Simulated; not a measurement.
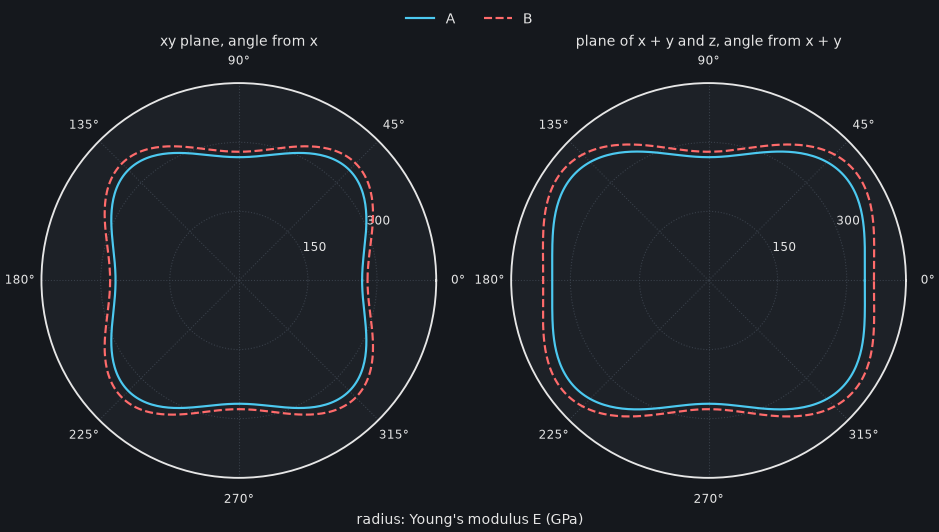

The figure compares two calculations of the directional Young's modulus. The first is for ZrPt₃, space group Pm-3m (No. 221).

Starting cell:
```yaml
crystal:
  lattice:
    - [3.94335, 0.00000, 0.00000]
    - [0.00000, 3.94335, 0.00000]
    - [0.00000, 0.00000, 3.94335]
  atoms:
    - { symbol: Zr, position: [0.00000, 0.00000, 0.00000] }
    - { symbol: Pt, position: [0.00000, 0.50000, 0.50000] }
    - { symbol: Pt, position: [0.50000, 0.00000, 0.50000] }
    - { symbol: Pt, position: [0.50000, 0.50000, 0.00000] }
```

Computed with an electronic-structure code: elastic stress-strain coefficients at zero temperature from small strains of the given cell, Voigt order xx yy zz yz xz xy, Cartesian axes of the cell vectors; plane waves with PAW datasets, Γ-centred k mesh. Level: LDA, no spin polarisation.

- wave cutoff: 420 eV
- k mesh: 10×10×10
- occupations: Fermi–Dirac
- smearing width: 0.15 eV
- ions: relaxed
- strain amplitude: 0.005

In the second, the cell is expanded by 1.4 % in volume, to 15.55 Å³/atom.

Question: Which of A and B is the second calculation, and what did the change do?

Answer: A. The bulk modulus falls from 294.1 to 274.9 GPa (−6.5 %), the shear modulus falls from 132.5 to 125.6 GPa (−5.2 %), the least Young's modulus over all directions falls from 279.5 to 267.7 GPa (−4.2 %) and the largest falls from 396.8 to 372.6 GPa (−6.1 %). The shift of the bulk modulus amounts to a pressure derivative K′ = −d ln K/d ln V of 4.80.

For both, limits of the calculation: metal sensitive to the k mesh.

Cost: of two timed runs behind this (LDA elastic-constant; inputs of 4 atoms), the shorter needed 84 s of wall time and the longer 85 s, on one thread of Arm Neoverse V2. Launch command: `dft run input.yaml --threads 1 --pin off --max-ram 3072MiB --backend cpu --events-out ev --progress --plain --runs-dir out`. The hosts were shared with other jobs. The program was a development build.
